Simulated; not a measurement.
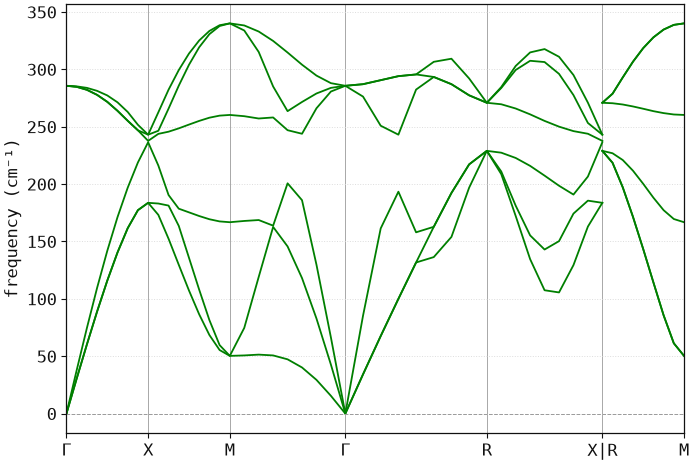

The picture above shows the phonon dispersion along Γ–X–M–Γ–R–X|R–M for ScAl, space group Pm-3m (No. 221). Imaginary frequencies are drawn as negative.

Starting cell:
```cif
data_structure
_symmetry_space_group_name_H-M 'P 1'
_symmetry_Int_Tables_number 1
_cell_length_a 3.3323
_cell_length_b 3.3323
_cell_length_c 3.3323
_cell_angle_alpha 90.000
_cell_angle_beta 90.000
_cell_angle_gamma 90.000
_cell_volume 37.00
loop_
_atom_site_label
_atom_site_type_symbol
_atom_site_fract_x
_atom_site_fract_y
_atom_site_fract_z
_atom_site_occupancy
Sc1 Sc 0.50000 0.50000 0.50000 1
Al1 Al 0.00000 0.00000 0.00000 1
```

Computed with an electronic-structure code: harmonic phonon frequencies at points of high symmetry, interpolated from the force constants of a q mesh with the long-range term in polar insulators, imaginary frequencies are negative; plane waves with PAW datasets, Γ-centred k mesh. Level: LDA, no spin polarisation.

```json
{"setting": "wave cutoff", "value": "420 eV"}
{"setting": "k mesh", "value": "12×12×12"}
{"setting": "occupations", "value": "Fermi–Dirac"}
{"setting": "smearing width", "value": "0.15 eV"}
{"setting": "volume relative to the relaxed cell", "value": "1.02"}
{"setting": "phonon method", "value": "linear response"}
{"setting": "q mesh", "value": "2×2×2"}
```

This calculation gives: highest frequency on the path 340.1 cm⁻¹ and lowest frequency at R 229.0 cm⁻¹.

Now the cell is compressed by 3.9 % in volume, to 17.78 Å³/atom. What happens?

The highest frequency on the path rises from 340.1 to 362.6 cm⁻¹ (+6.6 %) and the lowest frequency at R rises from 229.0 to 246.2 cm⁻¹ (+7.5 %). The shift of the highest frequency on the path amounts to a Grüneisen parameter of 1.60.

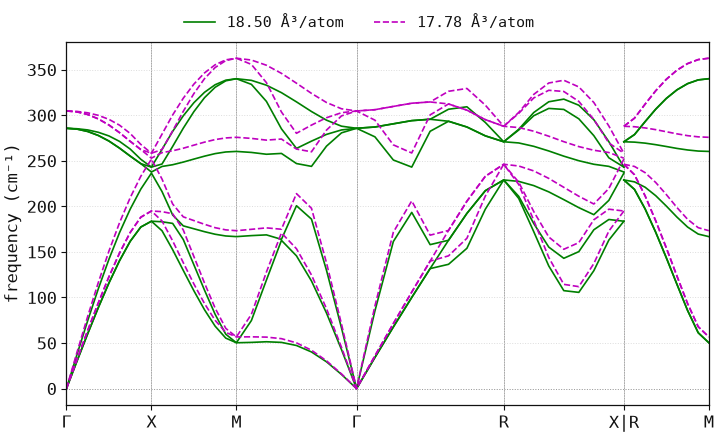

The two results together.

For both, limits of the calculation: metal sensitive to the k mesh; the branches are interpolated from a coarse 2×2×2 mesh of wave vectors.

Of two timed runs behind this (LDA phonon), the shorter needed 53 s of wall time and the longer 61 s, on 2 threads of virtual AMD Turin (Zen 5). Launch command: `dft run input.yaml --threads 2 --pin off --max-ram 6144MiB --backend cpu --events-out ev --progress --plain --runs-dir out`. The hosts were shared, and the program was a development build.
